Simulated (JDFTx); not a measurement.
## TiCo: geometry relaxation (part 1 of 2)

TiCo (Pm-3m, 2 atoms in the cell), computed with Kohn-Sham DFT of a periodic cell, PBE, PseudoDojo-SR-PBE-0.5-standard, spin-polarised (JDFTx 1.7.0 (patched build)).

The structure derives from a Materials Project entry.

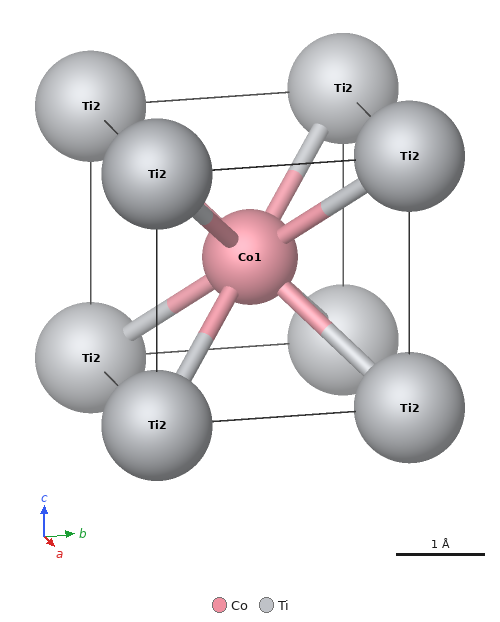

Fig. 1: The structure as given in the input (ball-and-stick view of the cell of the calculation, seen slightly off an axis; atoms are numbered from 1 in the order of the input). An atom can appear more than once, as a periodic image.

**Input**
```
include TiCo.lattice
coords-type Lattice
include TiCo.ionpos

ion-species pseudo/Co.upf
ion-species pseudo/Ti.upf
elec-cutoff 48 384
elec-ex-corr gga-PBE
kpoint-folding 3 3 3
elec-smearing Fermi 0.0018374661
elec-n-bands 22
spintype z-spin
initial-magnetic-moments Co 2 Ti -1
elec-initial-magnetization 1 no
electronic-SCF nIterations 100 energyDiffThreshold 1e-09
electronic-minimize nIterations 30 energyDiffThreshold 1e-7
forces-output-coords Cartesian
lattice-minimize nIterations 40 energyDiffThreshold 1e-6

dump-name run.$VAR
dump End Ecomponents EigStats BandEigs Kpoints Forces Stress ElecDensity Dtot
```

**File TiCo.lattice**
```
lattice \
    5.6429319488     0.0000000000     0.0000000000 \
    0.0000000000     5.6429319488     0.0000000000 \
    0.0000000000     0.0000000000     5.6429319488
```

**File TiCo.ionpos**
```
ion Co     0.5000000000     0.5000000000     0.5000000000 1
ion Ti     0.0000000000     0.0000000000     0.0000000000 1
```

Hardware: 1 thread of Intel Xeon (Granite Rapids), 32 GiB of memory available, shared host.

Run as:
```bash
jdftx -c 1 -i TiCo.in -o TiCo.out
```

**Output**
```
*************** JDFTx 1.7.0 (patched build) ***************

Input parsed successfully to the following command list (including defaults):
[... the input with its defaults ...]

---------- Setting up symmetries ----------

Found 48 point-group symmetries of the bravais lattice
Found 48 space-group symmetries with basis
Applied RMS atom displacement 0 bohrs to make symmetries exact.

---------- Initializing the Grid ----------
R =
[      5.64293            0            0  ]
[            0      5.64293            0  ]
[            0            0      5.64293  ]
unit cell volume = 179.686
G =
[    1.11346          0          0  ]
[          0    1.11346          0  ]
[          0          0    1.11346  ]
Minimum fftbox size, Smin = [  52  52  52  ]
Chosen fftbox size, S = [  54  54  54  ]

---------- Initializing tighter grid for wavefunction operations ----------
R =
[      5.64293            0            0  ]
[            0      5.64293            0  ]
[            0            0      5.64293  ]
unit cell volume = 179.686
G =
[    1.11346          0          0  ]
[          0    1.11346          0  ]
[          0          0    1.11346  ]
Minimum fftbox size, Smin = [  36  36  36  ]
Chosen fftbox size, S = [  36  36  36  ]

---------- Exchange Correlation functional ----------
Initalized PBE GGA exchange.
Initalized PBE GGA correlation.

---------- Setting up pseudopotentials ----------
Width of ionic core gaussian charges (only for fluid interactions / plotting) set to 0

Reading pseudopotential file 'pseudo/Co.upf':
  'Co' pseudopotential, 'PBE' functional
  Generated using ONCVPSP code by D. R. Hamann
  17 valence electrons, 4 orbitals, 6 projectors, 1001 radial grid points, with lMax = 2
    3S    l: 0   occupation:  2.0   eigenvalue: -3.763303
    3P    l: 1   occupation:  6.0   eigenvalue: -2.412101
    3D    l: 2   occupation:  7.0   eigenvalue: -0.301498
    4S    l: 0   occupation:  2.0   eigenvalue: -0.201022
  Core radius for overlap checks: 1.60 bohrs.

Reading pseudopotential file 'pseudo/Ti.upf':
  'Ti' pseudopotential, 'PBE' functional
  Generated using ONCVPSP code by D. R. Hamann
  12 valence electrons, 4 orbitals, 6 projectors, 1001 radial grid points, with lMax = 2
    3S    l: 0   occupation:  2.0   eigenvalue: -2.301740
    3P    l: 1   occupation:  6.0   eigenvalue: -1.428110
    3D    l: 2   occupation:  2.0   eigenvalue: -0.156511
    4S    l: 0   occupation:  2.0   eigenvalue: -0.164159
  Core radius for overlap checks: 1.61 bohrs.

Initialized 2 species with 2 total atoms.

Folded 1 k-points by 3x3x3 to 27 k-points.

---------- Setting up k-points, bands, fillings ----------
Reduced to 4 k-points under symmetry.
Computing the number of bands and number of electrons
Calculating initial fillings.
nElectrons:  29.000000   nBands: 22   nStates: 8

----- Setting up reduced wavefunction bases (one per k-point) -----
average nbasis = 2850.259 , ideal nbasis = 2854.107

---------- Setting up ewald sum ----------
Optimum gaussian width for ewald sums = 2.005595 bohr.
Real space sum over 1331 unit cells with max indices [  5  5  5  ]
Reciprocal space sum over 2197 terms with max indices [  6  6  6  ]

---------- Allocating electronic variables ----------
Initializing wave functions:  linear combination of atomic orbitals
Note: number of bands (22) exceeds available atomic orbitals (20)
Co (M=2) pseudo-atom majority spin occupations:   s ( 1 0.5 )  p ( 3 )  d ( 5 )
Co (M=2) pseudo-atom minority spin occupations:   s ( 1 0 )  p ( 3 )  d ( 3.5 )
Ti (M=1) pseudo-atom majority spin occupations:   s ( 1 1 )  p ( 3 )  d ( 1.5 )
Ti (M=1) pseudo-atom minority spin occupations:   s ( 1 1 )  p ( 3 )  d ( 0.5 )
	FillingsUpdate:  mu: +0.924496469  nElectrons: 29.000000  magneticMoment: [ Abs: 0.30803  Tot: +0.14666 ]
LCAOMinimize: Iter:   0  F: -183.5202274031540810  |grad|_K:  5.635e-02  alpha:  1.000e+00
	FillingsUpdate:  mu: +0.853895820  nElectrons: 29.000000  magneticMoment: [ Abs: 0.18966  Tot: -0.09561 ]
LCAOMinimize: Iter:   1  F: -192.1559067937219538  |grad|_K:  9.787e-02  alpha:  2.301e-01  linmin: -9.155e-02  cgtest:  3.546e-01
	FillingsUpdate:  mu: +0.833777507  nElectrons: 29.000000  magneticMoment: [ Abs: 0.33156  Tot: -0.33156 ]
[... 55 lines of inner loops ...]
LCAOMinimize: Iter:  24  F: -200.7224050942558335  |grad|_K:  9.723e-06  alpha:  1.259e+00  linmin: -6.819e-04  cgtest:  8.126e-03
	FillingsUpdate:  mu: +0.679451564  nElectrons: 29.000000  magneticMoment: [ Abs: 0.70318  Tot: +0.55855 ]
LCAOMinimize: Iter:  25  F: -200.7224051216183796  |grad|_K:  8.335e-06  alpha:  1.492e-01  linmin: -1.996e-04  cgtest: -9.776e-05
LCAOMinimize: Converged (|Delta F|<1.000000e-06 for 2 iters).

--------- Lattice Minimization ---------

-------- Electronic minimization -----------
Will mix electronic density at each iteration.
	FillingsUpdate:  mu: +0.679451564  nElectrons: 29.000000  magneticMoment: [ Abs: 0.70318  Tot: +0.55855 ]
	FillingsUpdate:  mu: +0.666331012  nElectrons: 29.000000  magneticMoment: [ Abs: 0.70318  Tot: +0.55855 ]
SCF: Cycle:  0   F: -200.666767636028140   dF: +5.564e-02   |Residual|: 3.758e-01   |deigs|: 4.429e-02
	FillingsUpdate:  mu: +0.614389526  nElectrons: 29.000000  magneticMoment: [ Abs: 0.71035  Tot: +0.58589 ]
SCF: Cycle:  1   F: -199.797325822002193   dF: +8.694e-01   |Residual|: 7.130e-01   |deigs|: 9.973e-02
	FillingsUpdate:  mu: +0.629485283  nElectrons: 29.000000  magneticMoment: [ Abs: 0.61804  Tot: +0.59008 ]
SCF: Cycle:  2   F: -200.790495956292744   dF: -9.932e-01   |Residual|: 1.514e-01   |deigs|: 7.219e-02
	FillingsUpdate:  mu: +0.622589714  nElectrons: 29.000000  magneticMoment: [ Abs: 0.61098  Tot: +0.57008 ]
SCF: Cycle:  3   F: -200.831902258190865   dF: -4.141e-02   |Residual|: 3.276e-02   |deigs|: 1.200e-02
	FillingsUpdate:  mu: +0.622065981  nElectrons: 29.000000  magneticMoment: [ Abs: 0.64096  Tot: +0.59510 ]
SCF: Cycle:  4   F: -200.834688939006497   dF: -2.787e-03   |Residual|: 1.343e-02   |deigs|: 2.038e-03
	FillingsUpdate:  mu: +0.621245214  nElectrons: 29.000000  magneticMoment: [ Abs: 0.68886  Tot: +0.61901 ]
SCF: Cycle:  5   F: -200.834783453731745   dF: -9.451e-05   |Residual|: 6.243e-03   |deigs|: 8.322e-04
	FillingsUpdate:  mu: +0.620933942  nElectrons: 29.000000  magneticMoment: [ Abs: 0.71719  Tot: +0.63777 ]
SCF: Cycle:  6   F: -200.834778183697011   dF: +5.270e-06   |Residual|: 3.076e-03   |deigs|: 4.066e-04
	FillingsUpdate:  mu: +0.620820401  nElectrons: 29.000000  magneticMoment: [ Abs: 0.72995  Tot: +0.64886 ]
SCF: Cycle:  7   F: -200.834796536333300   dF: -1.835e-05   |Residual|: 8.755e-04   |deigs|: 2.180e-04
	FillingsUpdate:  mu: +0.620779917  nElectrons: 29.000000  magneticMoment: [ Abs: 0.73552  Tot: +0.65256 ]
SCF: Cycle:  8   F: -200.834796622882635   dF: -8.655e-08   |Residual|: 4.841e-04   |deigs|: 6.639e-05
	FillingsUpdate:  mu: +0.620787572  nElectrons: 29.000000  magneticMoment: [ Abs: 0.73619  Tot: +0.65259 ]
SCF: Cycle:  9   F: -200.834797239982606   dF: -6.171e-07   |Residual|: 2.224e-04   |deigs|: 3.199e-05
	FillingsUpdate:  mu: +0.620821304  nElectrons: 29.000000  magneticMoment: [ Abs: 0.73762  Tot: +0.65291 ]
SCF: Cycle: 10   F: -200.834797251525600   dF: -1.154e-08   |Residual|: 1.471e-04   |deigs|: 5.003e-05
	FillingsUpdate:  mu: +0.620815845  nElectrons: 29.000000  magneticMoment: [ Abs: 0.73768  Tot: +0.65301 ]
SCF: Cycle: 11   F: -200.834797296228402   dF: -4.470e-08   |Residual|: 1.039e-04   |deigs|: 7.923e-06
	FillingsUpdate:  mu: +0.620813787  nElectrons: 29.000000  magneticMoment: [ Abs: 0.73810  Tot: +0.65328 ]
SCF: Cycle: 12   F: -200.834797320007937   dF: -2.378e-08   |Residual|: 1.773e-05   |deigs|: 6.539e-06
	FillingsUpdate:  mu: +0.620813959  nElectrons: 29.000000  magneticMoment: [ Abs: 0.73823  Tot: +0.65338 ]
SCF: Cycle: 13   F: -200.834797321267985   dF: -1.260e-09   |Residual|: 8.164e-06   |deigs|: 1.367e-06
	FillingsUpdate:  mu: +0.620813615  nElectrons: 29.000000  magneticMoment: [ Abs: 0.73817  Tot: +0.65336 ]
SCF: Cycle: 14   F: -200.834797322059188   dF: -7.912e-10   |Residual|: 1.138e-05   |deigs|: 7.408e-07
	FillingsUpdate:  mu: +0.620813878  nElectrons: 29.000000  magneticMoment: [ Abs: 0.73819  Tot: +0.65337 ]
SCF: Cycle: 15   F: -200.834797322233499   dF: -1.743e-10   |Residual|: 1.035e-05   |deigs|: 4.473e-07
SCF: Converged (|Delta E|<1.000000e-09 for 2 iters).

Setting wave functions to eigenvectors of Hamiltonian
# Lattice vectors:
R =
[      5.64293            0            0  ]
[            0      5.64293            0  ]
[            0            0      5.64293  ]
unit cell volume = 179.686

# Strain tensor in Cartesian coordinates:
[            0            0            0  ]
[            0            0            0  ]
[            0            0            0  ]

# Stress tensor in Cartesian coordinates [Eh/a0^3]:
[  0.000127626            0            0  ]
[            0  0.000127626            0  ]
[            0            0  0.000127626  ]

# Ionic positions in lattice coordinates:
ion Co   0.500000000000000   0.500000000000000   0.500000000000000 1
ion Ti   0.000000000000000   0.000000000000000   0.000000000000000 1

# Forces in Cartesian coordinates:
force Co   0.000000000000000  -0.000000000000000  -0.000000000000000 1
force Ti   0.000000000000000   0.000000000000000   0.000000000000000 1

# Energy components:
   Eewald =     -137.8485243577485448
       EH =       54.0169329523001522
     Eloc =     -164.8234482531289302
      Enl =      -18.1670893895592620
      Exc =      -36.7648291518429033
 Exc_core =       11.5890795972105636
       KE =       91.1637832062454265
-------------------------------------
     Etot =     -200.8340953965234519
       TS =        0.0007019257100377
-------------------------------------
        F =     -200.8347973222334986

LatticeMinimize: Iter:   0  F: -200.834797322233499  |grad|_K:  7.039e-03

#--- Lowdin population analysis ---
# oxidation-state Co +0.151
# magnetic-moments Co +0.553
# oxidation-state Ti +0.166
# magnetic-moments Ti +0.130

-------- Electronic minimization -----------
Will mix electronic density at each iteration.
	FillingsUpdate:  mu: +0.620813878  nElectrons: 29.000000  magneticMoment: [ Abs: 0.73662  Tot: +0.65196 ]
	FillingsUpdate:  mu: +0.622262797  nElectrons: 29.000000  magneticMoment: [ Abs: 0.73825  Tot: +0.65337 ]
SCF: Cycle:  0   F: -200.834834924955004   dF: +4.731e-06   |Residual|: 2.396e-03   |deigs|: 2.348e-06
	FillingsUpdate:  mu: +0.622511163  nElectrons: 29.000000  magneticMoment: [ Abs: 0.73640  Tot: +0.65175 ]
SCF: Cycle:  1   F: -200.834704486620353   dF: +1.304e-04   |Residual|: 7.845e-03   |deigs|: 6.821e-04
	FillingsUpdate:  mu: +0.622382854  nElectrons: 29.000000  magneticMoment: [ Abs: 0.73580  Tot: +0.65022 ]
SCF: Cycle:  2   F: -200.834844125646896   dF: -1.396e-04   |Residual|: 4.781e-04   |deigs|: 5.464e-04
	FillingsUpdate:  mu: +0.622384718  nElectrons: 29.000000  magneticMoment: [ Abs: 0.73475  Tot: +0.64910 ]
SCF: Cycle:  3   F: -200.834844516343168   dF: -3.907e-07   |Residual|: 1.957e-04   |deigs|: 2.604e-05
	FillingsUpdate:  mu: +0.622396277  nElectrons: 29.000000  magneticMoment: [ Abs: 0.73350  Tot: +0.64758 ]
SCF: Cycle:  4   F: -200.834844541886639   dF: -2.554e-08   |Residual|: 1.033e-04   |deigs|: 1.643e-05
	FillingsUpdate:  mu: +0.622403143  nElectrons: 29.000000  magneticMoment: [ Abs: 0.73337  Tot: +0.64740 ]
SCF: Cycle:  5   F: -200.834844552054278   dF: -1.017e-08   |Residual|: 7.795e-05   |deigs|: 8.883e-06
	FillingsUpdate:  mu: +0.622407207  nElectrons: 29.000000  magneticMoment: [ Abs: 0.73339  Tot: +0.64744 ]
SCF: Cycle:  6   F: -200.834844561224116   dF: -9.170e-09   |Residual|: 2.091e-05   |deigs|: 6.925e-06
	FillingsUpdate:  mu: +0.622407126  nElectrons: 29.000000  magneticMoment: [ Abs: 0.73340  Tot: +0.64746 ]
SCF: Cycle:  7   F: -200.834844562136169   dF: -9.121e-10   |Residual|: 1.105e-05   |deigs|: 8.731e-07
	FillingsUpdate:  mu: +0.622406897  nElectrons: 29.000000  magneticMoment: [ Abs: 0.73338  Tot: +0.64743 ]
SCF: Cycle:  8   F: -200.834844562589893   dF: -4.537e-10   |Residual|: 5.868e-06   |deigs|: 6.736e-07
SCF: Converged (|Delta E|<1.000000e-09 for 2 iters).

Setting wave functions to eigenvectors of Hamiltonian
LatticeMinimize: 	Wolfe criterion not satisfied: alpha: 1  (E-E0)/|gdotd0|: -0.953445  gdotd/gdotd0: 0.910792 (taking cubic step)

-------- Electronic minimization -----------
Will mix electronic density at each iteration.
	FillingsUpdate:  mu: +0.622406897  nElectrons: 29.000000  magneticMoment: [ Abs: 0.73020  Tot: +0.64464 ]
	FillingsUpdate:  mu: +0.625312311  nElectrons: 29.000000  magneticMoment: [ Abs: 0.73343  Tot: +0.64743 ]
SCF: Cycle:  0   F: -200.834887730459400   dF: +1.812e-05   |Residual|: 4.777e-03   |deigs|: 9.559e-06
	FillingsUpdate:  mu: +0.625833017  nElectrons: 29.000000  magneticMoment: [ Abs: 0.72983  Tot: +0.64427 ]
SCF: Cycle:  1   F: -200.834371183406347   dF: +5.165e-04   |Residual|: 1.563e-02   |deigs|: 1.357e-03
	FillingsUpdate:  mu: +0.625558132  nElectrons: 29.000000  magneticMoment: [ Abs: 0.72875  Tot: +0.64137 ]
SCF: Cycle:  2   F: -200.834923675411403   dF: -5.525e-04   |Residual|: 9.585e-04   |deigs|: 1.088e-03
	FillingsUpdate:  mu: +0.625560208  nElectrons: 29.000000  magneticMoment: [ Abs: 0.72689  Tot: +0.63942 ]
SCF: Cycle:  3   F: -200.834925356669544   dF: -1.681e-06   |Residual|: 3.710e-04   |deigs|: 5.293e-05
	FillingsUpdate:  mu: +0.625582183  nElectrons: 29.000000  magneticMoment: [ Abs: 0.72468  Tot: +0.63682 ]
SCF: Cycle:  4   F: -200.834925459886705   dF: -1.032e-07   |Residual|: 2.173e-04   |deigs|: 2.899e-05
	FillingsUpdate:  mu: +0.625596343  nElectrons: 29.000000  magneticMoment: [ Abs: 0.72438  Tot: +0.63645 ]
SCF: Cycle:  5   F: -200.834925516197501   dF: -5.631e-08   |Residual|: 1.592e-04   |deigs|: 1.785e-05
	FillingsUpdate:  mu: +0.625604278  nElectrons: 29.000000  magneticMoment: [ Abs: 0.72451  Tot: +0.63666 ]
SCF: Cycle:  6   F: -200.834925552986391   dF: -3.679e-08   |Residual|: 4.087e-05   |deigs|: 1.396e-05
	FillingsUpdate:  mu: +0.625605009  nElectrons: 29.000000  magneticMoment: [ Abs: 0.72447  Tot: +0.63665 ]
SCF: Cycle:  7   F: -200.834925558680766   dF: -5.694e-09   |Residual|: 2.631e-05   |deigs|: 1.824e-06
	FillingsUpdate:  mu: +0.625605527  nElectrons: 29.000000  magneticMoment: [ Abs: 0.72440  Tot: +0.63658 ]
SCF: Cycle:  8   F: -200.834925562412081   dF: -3.731e-09   |Residual|: 1.491e-05   |deigs|: 1.463e-06
	FillingsUpdate:  mu: +0.625605937  nElectrons: 29.000000  magneticMoment: [ Abs: 0.72439  Tot: +0.63658 ]
SCF: Cycle:  9   F: -200.834925563728547   dF: -1.316e-09   |Residual|: 9.335e-06   |deigs|: 8.911e-07
	FillingsUpdate:  mu: +0.625606021  nElectrons: 29.000000  magneticMoment: [ Abs: 0.72439  Tot: +0.63658 ]
SCF: Cycle: 10   F: -200.834925564109085   dF: -3.805e-10   |Residual|: 7.593e-06   |deigs|: 2.767e-07
	FillingsUpdate:  mu: +0.625606305  nElectrons: 29.000000  magneticMoment: [ Abs: 0.72439  Tot: +0.63658 ]
SCF: Cycle: 11   F: -200.834925564318496   dF: -2.094e-10   |Residual|: 1.831e-06   |deigs|: 6.126e-07
SCF: Converged (|Delta E|<1.000000e-09 for 2 iters).

Setting wave functions to eigenvectors of Hamiltonian
# Lattice vectors:
R =
[      5.63075            0            0  ]
[            0      5.63075            0  ]
[            0            0      5.63075  ]
unit cell volume = 178.524

# Strain tensor in Cartesian coordinates:
[  -0.00215951            0            0  ]
[            0  -0.00215951            0  ]
[            0            0  -0.00215951  ]

# Stress tensor in Cartesian coordinates [Eh/a0^3]:
[   9.3207e-05            0            0  ]
[            0   9.3207e-05            0  ]
[            0            0   9.3207e-05  ]

# Ionic positions in lattice coordinates:
ion Co   0.500000000000000   0.500000000000000   0.500000000000000 1
ion Ti   0.000000000000000   0.000000000000000   0.000000000000000 1

# Forces in Cartesian coordinates:
force Co   0.000000000000000   0.000000000000000   0.000000000000000 1
force Ti   0.000000000000000  -0.000000000000000  -0.000000000000000 1

# Energy components:
   Eewald =     -138.1468544853912874
       EH =       53.8514042587673742
     Eloc =     -164.3675204582660854
      Enl =      -18.1648657630594634
      Exc =      -36.7697299071629971
 Exc_core =       11.5890795083752263
       KE =       91.1742369227057452
-------------------------------------
     Etot =     -200.8342499240314964
       TS =        0.0006756402869899
-------------------------------------
        F =     -200.8349255643184961

LatticeMinimize: Iter:   1  F: -200.834925564318496  |grad|_K:  5.107e-03  alpha:  3.000e+00  linmin: -1.000e+00
```
